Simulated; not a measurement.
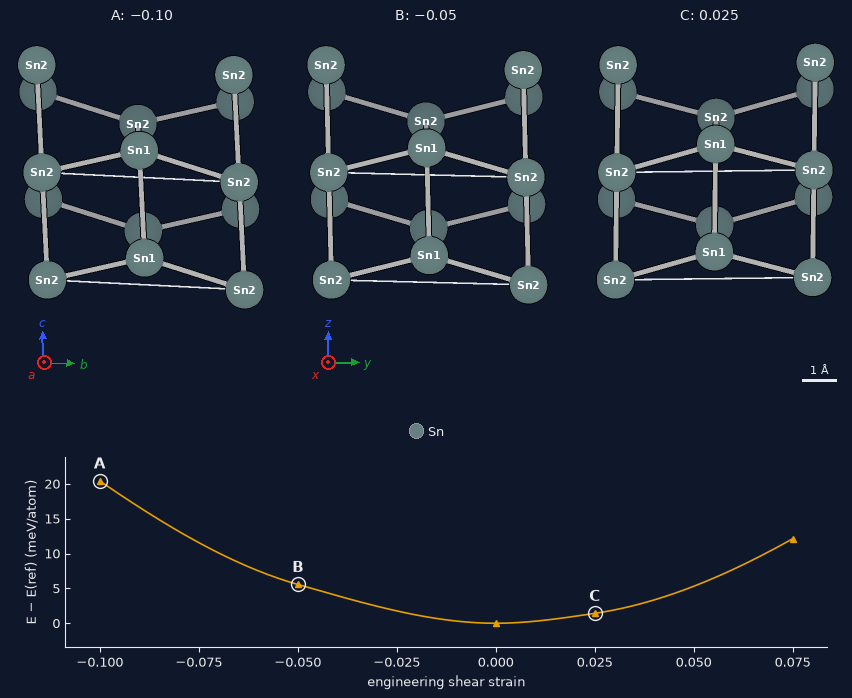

A scan of crystalline Sn (I4_1/amd): the cell is strained in shear in the yz plane, with the atoms kept at their fractional coordinates. x, y and z are the Cartesian axes of the input. The lettered frames are marked on the plot. The picture is a ball-and-stick view of the conventional cell (2 times the calculation's cell), repeated 1 × 1 × 2 with one cell outlined, seen along the a axis. Lengths and directions refer to the drawn axes.

All numbers below come from DFT PBEsol, scalar-relativistic, plane waves, PAW. Settings: plane-wave cutoff 420 eV; k-point mesh 22 × 22 × 22; occupations gaussian; smearing width 0.15 eV; no spin polarisation. Energies (free energies at the smearing named) are counted from the relaxed crystal.

Q: Describe the profile.

A: The lowest computed point lies at the strain 0.00 (0.0 meV/atom). At the ends of the scan the energy is 20.4 meV/atom (−0.10) and 12.1 meV/atom (0.075). The distortion takes the space group from I4_1/amd to C2/m. At the strain −0.10 the cell of the drawing goes b 5.820 → 5.827 Å, c 3.174 → 3.178 Å, α 90.0° → 95.7°.

The computed points:

```
engineering shear strain  E − E(ref) (meV/atom)
                  −0.100                   20.4
                  −0.050                    5.6
                   0.000                    0.0
                   0.025                    1.4
                   0.075                   12.1
```

Time and hardware: 5 of the runs behind this (PBEsol single point; inputs of 2 atoms) needed 39 s to 2.5 min of wall time each (median 2.3 min), on one thread of Intel Xeon at 2.7 GHz. Launch command: `dft run input.yaml --threads 1 --pin off --max-ram 2560MiB --backend cpu --events-out ev --progress --plain --runs-dir out`. The hosts were shared, so the times are rough. The program was a development build.
